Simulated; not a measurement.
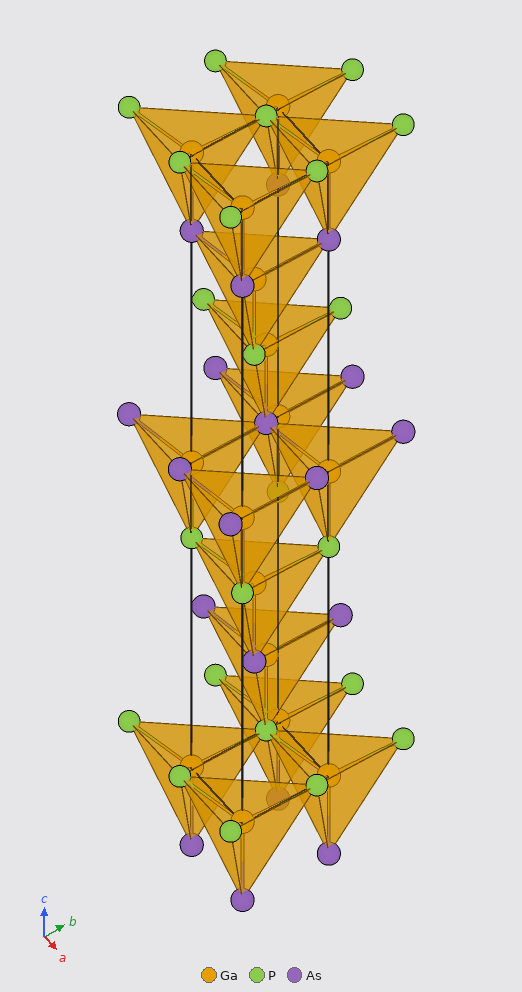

An orthographic polyhedral view of the structure, from a general direction. One conventional unit cell is framed, with atoms on its boundary repeated. A few atoms beyond the faces are included.

Ga2AsP, space group R3m (No. 160), a = 3.93 Å, b = 3.93 Å, c = 19.25 Å, α = 90.00°, β = 90.00°, γ = 120.00°.

Electronic-structure method: DFT r2SCAN, scalar-relativistic, plane waves, PAW. Parameters: a basis cut at 500 eV, k-points about 0.16 Å⁻¹ apart, Gaussian smearing of 0.05 eV, no spin polarisation.

What is the band gap, if any?

A semiconductor at this level, with a gap of 1.46 eV on the k-mesh (the true edges may lie between mesh points, so the gap can be somewhat smaller).

What is the pressure at this volume?

The computed pressure is 0.0 GPa, close to zero.

Its origin is a structure listed in the Materials Project. Earlier steps of the study, as a rule a relaxation of our own, may have changed the cell and positions, so they can lie some per cent off the listed ones. An electronic-structure calculation with the program was run on it.

Run time: a run of the r2SCAN single point behind this (4 atoms in its input) took 60 s on one thread of Intel Xeon 6975P-C (Granite Rapids), with a peak memory of 0.83 GiB. The host was shared, so the time is rough. The program was a development build.
